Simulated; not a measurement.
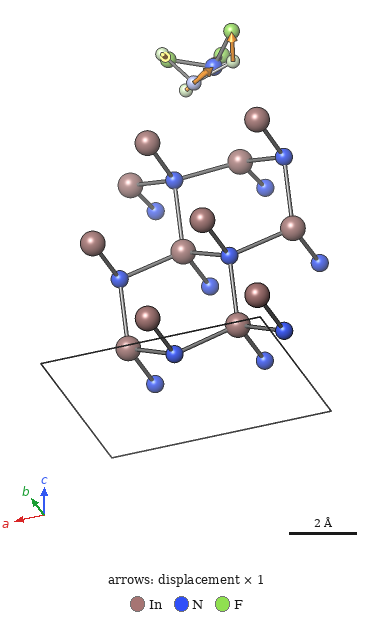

This is a constrained relaxation of a slab of composition In$_{12}$N$_{13}$F$_{3}$ (cut from the P6_3mc phase). The starting structure is drawn faded, the final one solid; orange arrows show the displacements, at their true length.

Style: ball-and-stick. Shown: the cell of the calculation, outlined in the plane, without the vacuum (origin shifted), from a free direction.

Case: 1 NF3 a cell, donor, over a bridge In-In site. The slab is the (1 0 0) face of InN with NF3 on it. 12 atoms are held fixed.

Theory: DFT PBE+D3(BJ), scalar-relativistic, plane waves, PAW. (plane-wave cutoff 420 eV; k-point mesh 3 × 3 × 1; occupations gaussian; smearing width 0.1 eV; no spin polarisation; dipole correction; atoms relaxed in a fixed cell; force threshold 0.04 eV/Å; at most 100 steps)

Atoms of which element are displaced furthest, and by how much?

Answer. Fluorine: up to 1.55 Å, against 0.83 Å for nitrogen.

Describe the change and its energy.

Answer. The largest move is that of an F atom, 1.55 Å at 46° to the normal (+c side). By element the largest moves are F 1.55 Å, N 0.83 Å. In stays in place. The cell stays as it was. Some distances before and after: F–N 1.351 → 1.402 Å. Among the angles between lasting bonds that change: F–N–F 106.7° → 102.2°, F–N–F 106.7° → 102.9°. Over 19 accepted moves (21 points after the start) the energy falls by 0.495 eV per cell of the calculation. Largest force component left free by the constraints: 3.7 eV/Å at the start, 0.014 eV/Å at the end. The line search rejected the trial step at point 9 of the run, counted from 0. 1 step only repeated the SCF at the same geometry. The forces were under the threshold at step 14 (counted from 0), but the run went on from there.

Limits of the set-up: the periodic images lie only 5.7 Å apart, so the values are limited by the cell's size.

The PBE+D3(BJ) relaxation behind this (28 atoms in its input) took 11 min of wall time on 4 threads of Arm Neoverse V2, with a peak memory of 3.1 GiB. Launch command: `dft run input.yaml --threads 4 --pin off --max-ram 10240MiB --backend cpu --events-out ev --progress --plain --runs-dir out`. The host was shared, so the time is rough. The program was a development build.
